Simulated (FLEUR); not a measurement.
```yaml
crystal:
  lattice:
    - [5.58813, 0.00000, 0.00000]
    - [0.00000, 5.58813, 0.00000]
    - [0.00000, 0.00000, 5.58813]
  atoms:
    - { symbol: Cl, position: [0.50000, 0.00000, 0.00000] }
    - { symbol: Cl, position: [0.00000, 0.50000, 0.00000] }
    - { symbol: Cl, position: [0.00000, 0.00000, 0.50000] }
    - { symbol: Cl, position: [0.50000, 0.50000, 0.50000] }
    - { symbol: Na, position: [0.00000, 0.00000, 0.00000] }
    - { symbol: Na, position: [0.50000, 0.50000, 0.00000] }
    - { symbol: Na, position: [0.50000, 0.00000, 0.50000] }
    - { symbol: Na, position: [0.00000, 0.50000, 0.50000] }
```

Space group Fm-3m; a cell that goes back to a database of computed crystals (as listed there, or changed since), not necessarily the ambient phase.

Computed with FLEUR MaX-R8.1 (later development tree), Kohn-Sham DFT of a periodic cell, PBEsol, all-electron.

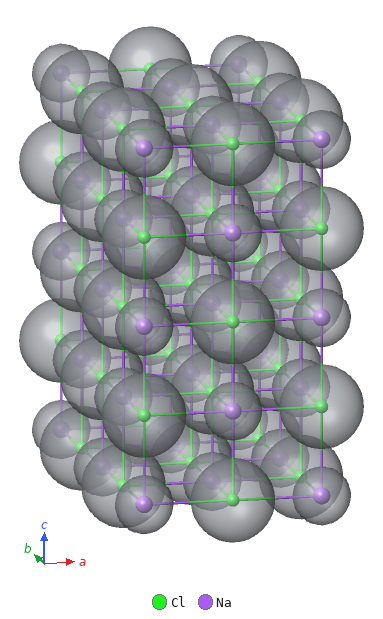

NaCl. Isosurface of the total electron density at 0.2 e/Å³ (grey), seen slightly off an axis. Sticks mark near contacts.

The calculation treats all electrons.

Q: How is the density connected at this value?

A: At this value the density breaks into separate islands. It bridges none of the near contacts. It is pinched off along the sampled Na–Cl (2.79 Å) contacts. On the grid the lowest density along these lines, outside the cores, is 0.11 e/Å³ (Na–Cl, 2.79 Å).

Cost: the PBEsol single point behind this (2 atoms in its input) took 36 s (wall time) on one thread of Arm Neoverse V2. Command: `inpgen -f crystal.txt -profile fastHighL; fleur_MPI`. The host was shared with other jobs, which can slow a run.
